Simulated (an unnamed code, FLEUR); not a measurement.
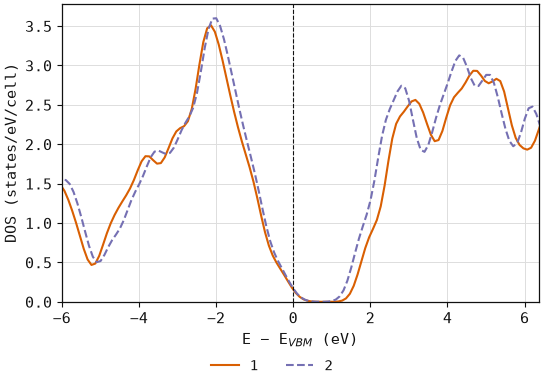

Total densities of states of wurtzite GaP, space group P6_3mc (No. 186), 4 atoms in the cell (a = 3.842 Å, c = 6.333 Å (hexagonal axes)), by two methods on the same cell. The DOS curves are built from the levels of the k mesh with Gaussians 0.55 eV wide, which also blur the band edges; ripples of that width can come from the mesh. Each is counted from its own valence-band top.

Question: Which curve is which? The methods: BLYP (unnamed code), r2SCAN (FLEUR).

Answer: 1 is r2SCAN (FLEUR); 2 is BLYP (unnamed code). r2SCAN (FLEUR) gives a gap of 1.74 eV and BLYP (unnamed code) gives a gap of 1.38 eV.

Settings. r2SCAN (FLEUR): all-electron, no spin polarisation, no spin-orbit coupling, 8×8×4 k mesh, Fermi-Dirac smearing of 0.05 eV (FLEUR MaX-R8.1 (later development tree)). BLYP (unnamed code): unnamed-code PAW, no spin polarisation, no spin-orbit coupling, 8×8×4 k mesh, 420 eV cutoff, Fermi-Dirac smearing of 0.05 eV (unnamed code).

Gaps are the smallest over all k points computed. The two runs differ in program as well. LDA, GGA and most meta-GGA functionals understate gaps. The usual form of GaP is zincblende. BLYP (unnamed code): the PAW data sets were made with another functional. r2SCAN (FLEUR): the meta-GGA is that of a development version, with a GGA for the radial functions and cores and without core tails.

Wall-clock times with 4 atoms in the input: BLYP band structure in the unnamed code, 18 s on 2 threads of AMD EPYC (Zen 3). The hosts were shared, so the times are rough. The unnamed code was a development build.
